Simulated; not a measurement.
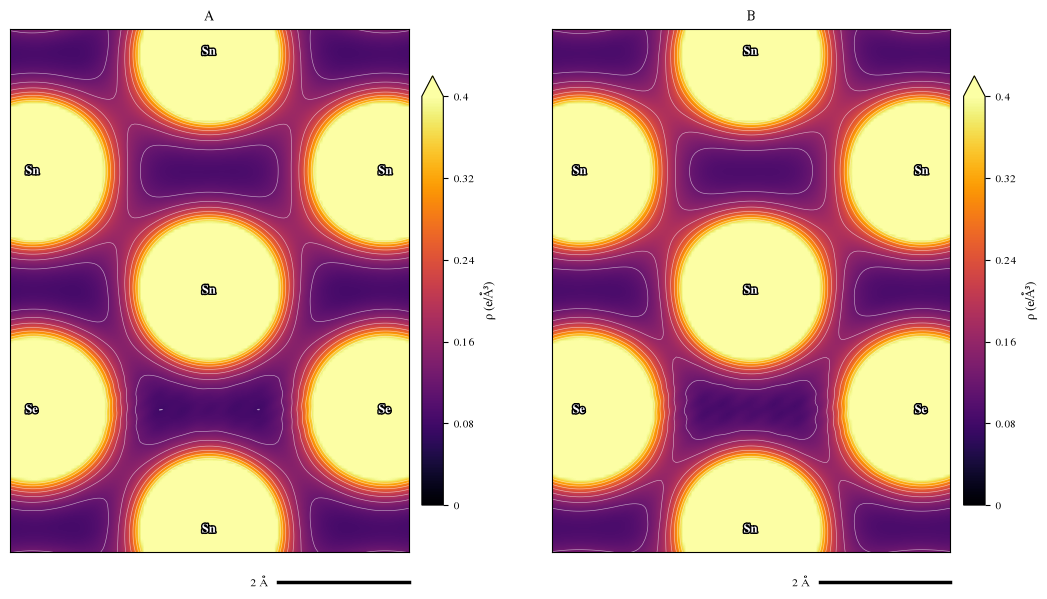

Sn3Se. The valence electron density of two cells that differ in size and shape, on the (101̄) plane of each (indices in the axes of the calculation cell), at one length scale and on one colour scale; one has 25.1 and the other 26.6 Å³ an atom.

All numbers below come from DFT PBEsol, scalar-relativistic, plane waves, PAW.

The larger cell:

```cif
data_structure
_symmetry_space_group_name_H-M 'P 1'
_symmetry_Int_Tables_number 1
_cell_length_a 5.4045
_cell_length_b 5.4045
_cell_length_c 5.1735
_cell_angle_alpha 61.405
_cell_angle_beta 61.405
_cell_angle_gamma 57.191
_cell_volume 106.48
loop_
_atom_site_label
_atom_site_type_symbol
_atom_site_fract_x
_atom_site_fract_y
_atom_site_fract_z
_atom_site_occupancy
Sn1 Sn 0.25000 0.25000 0.25000 1
Sn2 Sn 0.75000 0.75000 0.75000 1
Sn3 Sn 0.50000 0.50000 0.50000 1
Se1 Se 0.00000 0.00000 0.00000 1
```

The smaller cell: a = 5.239 Å, b = 5.239 Å, c = 5.173 Å, α = 60.41°, β = 60.41°, γ = 59.18°.

Which panel shows the smaller cell, and what does the compression change?

Panel B is the smaller cell, by 6 % in volume. From the larger cell to the smaller, the shortest Sn–Se contact goes from 3.26 to 3.19 Å, and the density at its midpoint from 0.15 to 0.17 e/Å³; the pressure goes from −3.9 to −1.3 GPa.

Time and hardware: of two timed runs behind this (PBEsol single point; inputs of 4 atoms), the shorter needed 20 s of wall time and the longer 21 s, on one thread of Intel Xeon 6975P-C (Granite Rapids). Launch command: `dft run input.yaml --threads 1 --pin off --max-ram 2560MiB --backend cpu --events-out ev --progress --plain --runs-dir out`. The hosts were shared, and the program was a development build.
